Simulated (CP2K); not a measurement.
# Geometry relaxation, with input and output: ZnSe (part 2 of 3)

ZnSe (F-43m, 2 atoms in the cell); DFT, PBE, Gaussian and plane waves, basis DZVP-MOLOPT-SR-GTH, GTH potentials (CP2K 2026.2); 5×5×5 k-mesh. The structure derives from an entry of the Crystallography Open Database. The geometry comes from this level: r2SCAN.

Geometry of the input (Å; fractional positions):
```
4.0057  0.0000  0.0000
2.0028  3.4690  0.0000
2.0028  1.1563  3.2706
Zn -0.0000  0.0000  0.0000
Se 0.2500  0.2500  0.2500
```

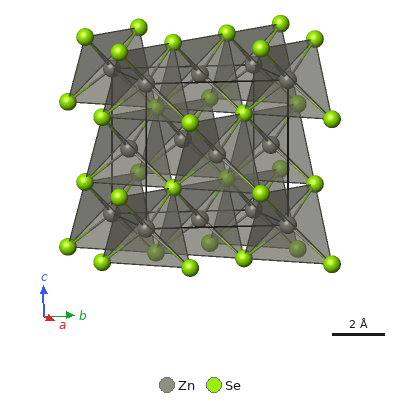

Fig. 1: The structure as given in the input (polyhedral view of the cell 4 times as large as that of the calculation, set on its symmetry axes, seen slightly off an axis; polyhedra are completed across the faces of the cell).

**What the program printed, continued**
```
 CELL| Volume [angstrom^3]:                                            45.543246
 CELL| Vector a [angstrom]:       4.008     0.000     0.000   |a| =     4.007865
 CELL| Vector b [angstrom]:       2.003     3.472     0.000   |b| =     4.007865
 CELL| Vector c [angstrom]:       2.003     1.156     3.273   |c| =     4.007865
 CELL| Angle (b,c), alpha [degree]:                                    60.024338
 CELL| Angle (a,c), beta  [degree]:                                    60.018256
 CELL| Angle (a,b), gamma [degree]:                                    60.018255
 CELL| Numerically orthorhombic:                                              NO
 CELL| Periodicity                                                           XYZ

 Extrapolation method: initial_guess

 Number of electrons:                                                         18
 Number of occupied orbitals:                                                  9
 Number of molecular orbitals:                                                17

 Number of orbital functions:                                                 38
 Number of independent orbital functions:                                     38

 SCF WAVEFUNCTION OPTIMIZATION

  ------------------------------------------------------------------------------
     1 Broy./Diag. 0.30E+00    0.9     1.58524313       -70.1044997914 -7.01E+01
     2 Broy./Diag. 0.30E+00    1.3     0.07041784       -70.0169792861  8.75E-02
     3 Broy./Diag. 0.30E+00    1.4     0.05544788       -69.9734444953  4.35E-02
     4 Broy./Diag. 0.30E+00    1.4     0.01012477       -69.9998725831 -2.64E-02
     5 Broy./Diag. 0.30E+00    1.4     0.00299319       -70.0209006580 -2.10E-02
     6 Broy./Diag. 0.30E+00    1.4     0.00079441       -70.0139112778  6.99E-03
     7 Broy./Diag. 0.30E+00    1.4     0.00013330       -70.0088291128  5.08E-03
     8 Broy./Diag. 0.30E+00    1.4     0.00015905       -70.0088778465 -4.87E-05
     9 Broy./Diag. 0.30E+00    1.4     0.00000272       -70.0089771781 -9.93E-05
    10 Broy./Diag. 0.30E+00    1.4     0.00000351       -70.0089830658 -5.89E-06
    11 Broy./Diag. 0.30E+00    1.4     0.00000144       -70.0089784577  4.61E-06
    12 Broy./Diag. 0.30E+00    1.4     0.00000048       -70.0089761155  2.34E-06

  *** SCF run converged in    12 steps ***

  Electronic density on regular grids:        -17.9999999776        0.0000000224
  Core density on regular grids:               17.9999999977       -0.0000000023
  Total charge density on r-space grids:        0.0000000201
  Total charge density g-space grids:           0.0000000201

  Overlap energy of the core charge distribution:               0.00000000784743
  Self energy of the core charge distribution:                -99.56286768489818
  Core Hamiltonian energy:                                     29.94985639431490
  Hartree energy:                                              10.70960428734572
  Exchange-correlation energy:                                -11.10556912011694
  Electronic entropic energy:                                  -0.00000000000014
  Fermi energy:                                                 0.14378436963943

  Total energy:                                               -70.00897611550721
  Total energy (extrapolated to T->0):                        -70.00897611550714

 ENERGY| Total FORCE_EVAL ( QS ) energy [hartree]            -70.008975316489256

 FORCES| Atomic forces [hartree/bohr]
 FORCES|   Atom     x               y               z               |f|
 FORCES|      1 -5.64767146E-05 -4.16516157E-05 -2.94672405E-05   7.61104109E-05
 FORCES|      2  6.10109174E-05  4.42738532E-05  3.13219620E-05   8.16307014E-05
 FORCES| Sum     4.53420274E-06  2.62223745E-06  1.85472149E-06
 FORCES| Total atomic force                                       5.55653809E-06

 STRESS| Analytical stress tensor [bar]
 STRESS|                        x                   y                   z
 STRESS|      x        2.91610193244E+04   2.87582683317E+02   2.03407758419E+02
 STRESS|      y        2.87582683317E+02   2.87751763099E+04   1.58133840755E+02
 STRESS|      z        2.03407758419E+02   1.58133840755E+02   2.86633531457E+04
 STRESS| 1/3 Trace                                             2.88665162600E+04
 STRESS| Determinant                                           2.40475339478E+13

 STRESS| Eigenvectors and eigenvalues of the analytical stress tensor [bar]
 STRESS|                        1                   2                   3
 STRESS| Eigenvalues   2.85515375090E+04   2.86460489401E+04   2.94019623308E+04
 STRESS|      x          -0.000202829471     -0.564574308949      0.825382219662
 STRESS|      y          -0.577169856688      0.674093130389      0.460948378989
 STRESS|      z           0.816624096749      0.476292243520      0.325991998939

 SPGR STRESS| Symmetrized stress tensor [GPa]
 SPGR STRESS|                        x                   y                   z
 SPGR STRESS|      x        2.88578436346E+00  -9.19422186198E-04  -6.50309046622E-04
 SPGR STRESS|      y       -9.19422186198E-04   2.88684588827E+00  -7.50918548471E-04
 SPGR STRESS|      z       -6.50309046622E-04  -7.50918548471E-04   2.88737664165E+00
 SPGR STRESS| 1/3 Trace                                             2.88666896446E+00
 SPGR STRESS| Determinant                                           2.40541945505E+01

 SPGR STRESS| Eigenvectors and eigenvalues of the symmetrized stress tensor [GPa]
 SPGR STRESS|                        1                   2                   3
 SPGR STRESS| Eigenvalues   2.88489262448E+00   2.88720657224E+00   2.88790769667E+00
 SPGR STRESS|      x           0.783979853272     -0.620786264986     -0.000053554596
 SPGR STRESS|      y           0.506835198219      0.640122901840     -0.577374014299
 SPGR STRESS|      z           0.358460139360      0.452622451659      0.816479788326

 OPT| **************************************************************************
 OPT| Step number                                                              1
 OPT| Optimization method                                                   BFGS
 OPT| Total energy [hartree]                                      -70.0089753165
 OPT| Internal pressure [bar]                                   28866.6896446044
 OPT| Effective energy change [hartree]                            -0.0000651959
 OPT| Predicted energy change [hartree]                            -0.0000334810
 OPT| Scaling factor                                                0.0000000000
 OPT| Step size                                                     0.0051188376
 OPT| Trust radius                                                  0.4724315332
 OPT| Decrease in energy                                                     YES
 OPT| Used time [s]                                                       19.761
 OPT|
 OPT| Maximum step size                                             0.0051188376
 OPT| Convergence limit for maximum step size                       0.0030000000
 OPT| Maximum step size is converged                                          NO
 OPT|
 OPT| RMS step size                                                 0.0023622366
 OPT| Convergence limit for RMS step size                           0.0015000000
 OPT| RMS step size is converged                                              NO
 OPT|
 OPT| Maximum gradient                                              0.0048761863
 OPT| Convergence limit for maximum gradient                        0.0003000000
 OPT| Maximum gradient is converged                                           NO
 OPT|
 OPT| RMS gradient                                                  0.0022502581
 OPT| Convergence limit for RMS gradient                            0.0003000000
 OPT| RMS gradient is converged                                               NO
 OPT|
 OPT| Pressure deviation [bar]                                  28866.6896446044
 OPT| Pressure tolerance [bar]                                    300.0000000000
 OPT| Pressure is converged                                                   NO
 OPT| **************************************************************************
 OPT| Estimated peak process memory after this step [MiB]                    276

 --------------------------
 OPTIMIZATION STEP:      2
 --------------------------

 CELL| Volume [angstrom^3]:                                            47.506131
 CELL| Vector a [angstrom]:       4.052     0.000     0.000   |a| =     4.052310
 CELL| Vector b [angstrom]:       2.003     3.523     0.000   |b| =     4.052394
 CELL| Vector c [angstrom]:       2.003     1.156     3.328   |c| =     4.052435
 CELL| Angle (b,c), alpha [degree]:                                    60.507142
 CELL| Angle (a,c), beta  [degree]:                                    60.381341
 CELL| Angle (a,b), gamma [degree]:                                    60.381014
 CELL| Numerically orthorhombic:                                              NO
 CELL| Periodicity                                                           XYZ

 Extrapolation method: initial_guess

 Number of electrons:                                                         18
 Number of occupied orbitals:                                                  9
 Number of molecular orbitals:                                                17

 Number of orbital functions:                                                 38
 Number of independent orbital functions:                                     38

 SCF WAVEFUNCTION OPTIMIZATION

  ------------------------------------------------------------------------------
     1 Broy./Diag. 0.30E+00    0.9     1.58228789       -70.0851844973 -7.01E+01
     2 Broy./Diag. 0.30E+00    1.3     0.07303886       -70.0065279409  7.87E-02
     3 Broy./Diag. 0.30E+00    1.3     0.05773599       -69.9750772459  3.15E-02
     4 Broy./Diag. 0.30E+00    1.3     0.00919736       -70.0037763635 -2.87E-02
     5 Broy./Diag. 0.30E+00    1.3     0.00311153       -70.0223165590 -1.85E-02
     6 Broy./Diag. 0.30E+00    1.5     0.00075300       -70.0143630304  7.95E-03
     7 Broy./Diag. 0.30E+00    1.3     0.00013717       -70.0094553186  4.91E-03
     8 Broy./Diag. 0.30E+00    1.5     0.00014963       -70.0095094867 -5.42E-05
     9 Broy./Diag. 0.30E+00    1.5     0.00000369       -70.0096131956 -1.04E-04
    10 Broy./Diag. 0.30E+00    1.3     0.00000482       -70.0096178230 -4.63E-06
    11 Broy./Diag. 0.30E+00    1.5     0.00000167       -70.0096120949  5.73E-06
    12 Broy./Diag. 0.30E+00    1.3     0.00000040       -70.0096097646  2.33E-06

  *** SCF run converged in    12 steps ***

  Electronic density on regular grids:        -17.9999999749        0.0000000251
  Core density on regular grids:               17.9999999977       -0.0000000023
  Total charge density on r-space grids:        0.0000000228
  Total charge density g-space grids:           0.0000000228

  Overlap energy of the core charge distribution:               0.00000000428919
  Self energy of the core charge distribution:                -99.56286768489818
  Core Hamiltonian energy:                                     29.91484596768671
  Hartree energy:                                              10.72804823664544
  Exchange-correlation energy:                                -11.08963628832981
  Electronic entropic energy:                                  -0.00000000000003
  Fermi energy:                                                 0.11450048769189

  Total energy:                                               -70.00960976460668
  Total energy (extrapolated to T->0):                        -70.00960976460667

 ENERGY| Total FORCE_EVAL ( QS ) energy [hartree]            -70.009609037822898

 FORCES| Atomic forces [hartree/bohr]
 FORCES|   Atom     x               y               z               |f|
 FORCES|      1 -7.97763682E-04 -6.00782740E-04 -4.28761237E-04   1.08683163E-03
 FORCES|      2  8.08318735E-04  6.07105582E-04  4.33261513E-04   1.09985086E-03
 FORCES| Sum     1.05550535E-05  6.32284227E-06  4.50027564E-06
 FORCES| Total atomic force                                       1.31011438E-05

 STRESS| Analytical stress tensor [bar]
 STRESS|                        x                   y                   z
 STRESS|      x        5.94067258109E+03   3.62479914122E+03   2.57784306276E+03
 STRESS|      y        3.62479914122E+03   9.51612039118E+02   2.25242573117E+03
 STRESS|      z        2.57784306276E+03   2.25242573117E+03  -6.28801267422E+02
 STRESS| 1/3 Trace                                             2.08782778426E+03
 STRESS| Determinant                                           1.03379841081E+10

 STRESS| Eigenvectors and eigenvalues of the analytical stress tensor [bar]
 STRESS|                        1                   2                   3
 STRESS| Eigenvalues  -2.22562211400E+03  -5.15826889334E+02   9.00493235612E+03
 STRESS|      x          -0.001646499505     -0.567315750311      0.823498711892
 STRESS|      y          -0.577087960620      0.673076080457      0.462534404801
 STRESS|      z           0.816680338166      0.474469629550      0.328499308808

 SPGR STRESS| Symmetrized stress tensor [GPa]
 SPGR STRESS|                        x                   y                   z
 SPGR STRESS|      x        2.12014643031E-01  -1.40999157763E-03  -1.00275728240E-03
 SPGR STRESS|      y       -1.40999157763E-03   2.13637222975E-01  -1.15818894216E-03
 SPGR STRESS|      z       -1.00275728240E-03  -1.15818894216E-03   2.14448504881E-01
 SPGR STRESS| 1/3 Trace                                             2.13366790296E-01
 SPGR STRESS| Determinant                                           9.71234883713E-03

 SPGR STRESS| Eigenvectors and eigenvalues of the symmetrized stress tensor [GPa]
 SPGR STRESS|                        1                   2                   3
 SPGR STRESS| Eigenvalues   2.10639213347E-01   2.14191121370E-01   2.15270036170E-01
 SPGR STRESS|      x           0.782792106445     -0.622282425332     -0.001049385753
 SPGR STRESS|      y           0.507352578443      0.639192222556     -0.577950399058
 SPGR STRESS|      z           0.360319135259      0.451882601732      0.816071219330

 OPT| **************************************************************************
 OPT| Step number                                                              2
 OPT| Optimization method                                                   BFGS
 OPT| Total energy [hartree]                                      -70.0096090378
 OPT| Internal pressure [bar]                                    2133.6679029570
 OPT| Effective energy change [hartree]                            -0.0006337213
 OPT| Predicted energy change [hartree]                            -0.0006409219
 OPT| Scaling factor                                                0.0000000000
 OPT| Step size                                                     0.1028654401
 OPT| Trust radius                                                  0.4724315332
 OPT| Decrease in energy                                                     YES
 OPT| Used time [s]                                                       19.260
 OPT|
 OPT| Maximum step size                                             0.1028654401
 OPT| Convergence limit for maximum step size                       0.0030000000
 OPT| Maximum step size is converged                                          NO
 OPT|
 OPT| RMS step size                                                 0.0474702526
 OPT| Convergence limit for RMS step size                           0.0015000000
 OPT| RMS step size is converged                                              NO
 OPT|
 OPT| Maximum gradient                                              0.0003715889
 OPT| Convergence limit for maximum gradient                        0.0003000000
 OPT| Maximum gradient is converged                                           NO
 OPT|
 OPT| RMS gradient                                                  0.0001714832
 OPT| Convergence limit for RMS gradient                            0.0003000000
 OPT| RMS gradient is converged                                              YES
 OPT|
 OPT| Pressure deviation [bar]                                   2133.6679029570
 OPT| Pressure tolerance [bar]                                    300.0000000000
 OPT| Pressure is converged                                                   NO
 OPT| **************************************************************************
 OPT| Estimated peak process memory after this step [MiB]                    276

 --------------------------
 OPTIMIZATION STEP:      3
 --------------------------

 CELL| Volume [angstrom^3]:                                            47.670491
 CELL| Vector a [angstrom]:       4.056     0.000     0.000   |a| =     4.055977
 CELL| Vector b [angstrom]:       2.003     3.527     0.000   |b| =     4.056074
 CELL| Vector c [angstrom]:       2.003     1.156     3.332   |c| =     4.056121
 CELL| Angle (b,c), alpha [degree]:                                    60.546440
 CELL| Angle (a,c), beta  [degree]:                                    60.410974
 CELL| Angle (a,b), gamma [degree]:                                    60.410594
 CELL| Numerically orthorhombic:                                              NO
 CELL| Periodicity                                                           XYZ

 Extrapolation method: initial_guess

 Number of electrons:                                                         18
 Number of occupied orbitals:                                                  9
 Number of molecular orbitals:                                                17

 Number of orbital functions:                                                 38
 Number of independent orbital functions:                                     38

 SCF WAVEFUNCTION OPTIMIZATION

  ------------------------------------------------------------------------------
     1 Broy./Diag. 0.30E+00    1.0     1.58196568       -70.0836309960 -7.01E+01
     2 Broy./Diag. 0.30E+00    1.3     0.07326937       -70.0056506545  7.80E-02
     3 Broy./Diag. 0.30E+00    1.3     0.05792489       -69.9751621708  3.05E-02
     4 Broy./Diag. 0.30E+00    1.3     0.00912164       -70.0040452597 -2.89E-02
     5 Broy./Diag. 0.30E+00    1.5     0.00312011       -70.0223803119 -1.83E-02
     6 Broy./Diag. 0.30E+00    1.3     0.00074974       -70.0143475877  8.03E-03
     7 Broy./Diag. 0.30E+00    1.4     0.00013741       -70.0094529252  4.89E-03
     8 Broy./Diag. 0.30E+00    1.4     0.00014872       -70.0095074967 -5.46E-05
     9 Broy./Diag. 0.30E+00    1.3     0.00000379       -70.0096115399 -1.04E-04
    10 Broy./Diag. 0.30E+00    1.4     0.00000493       -70.0096160679 -4.53E-06
    11 Broy./Diag. 0.30E+00    1.4     0.00000170       -70.0096102731  5.79E-06
    12 Broy./Diag. 0.30E+00    1.4     0.00000040       -70.0096079522  2.32E-06

  *** SCF run converged in    12 steps ***

  Electronic density on regular grids:        -17.9999999744        0.0000000256
  Core density on regular grids:               17.9999999977       -0.0000000023
  Total charge density on r-space grids:        0.0000000233
  Total charge density g-space grids:           0.0000000233
```

Time and hardware: the PBE relaxation behind this (2 atoms in its input) took 1.9 min of wall time on 2 threads of Arm Neoverse N1. Launch command: `cp2k.psmp -i run.inp`. The host was shared with other jobs, which can slow a run.
